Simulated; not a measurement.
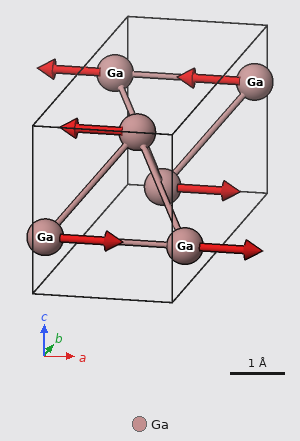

Lattice vibrations of a crystal of Ga at 0.98 times its rest volume, space group Cmcm (No. 63), at the zone centre. The optical levels lie at 49, 129, 202 cm⁻¹. One mode is drawn. Displacements are drawn as red arrows; their common scale and sign are arbitrary. A ball-and-stick model of the conventional cell (2 times the calculation's cell), seen slightly off an axis. Lengths and directions refer to the drawn axes.

Method: DFT LDA, scalar-relativistic, plane waves, PAW. Set-up: plane-wave cutoff 420 eV; k-point mesh 16 × 16 × 14; occupations fermi dirac; smearing width 0.15 eV; no spin polarisation.

The frequencies depend somewhat on the k-mesh and the smearing.

### Which of these frequencies is the drawn mode's?

The level at 49 cm⁻¹. This is the B₁g mode, the lowest optical level, Raman-active by symmetry. All motion is along a; atoms of one kind move against one another, with no net shift of their sublattice.

Cost: the LDA phonon run behind this took 2.6 min of wall time on one thread of Arm Neoverse V1, with a peak memory of 1.3 GiB. The host was shared with other jobs. The program was a development build.
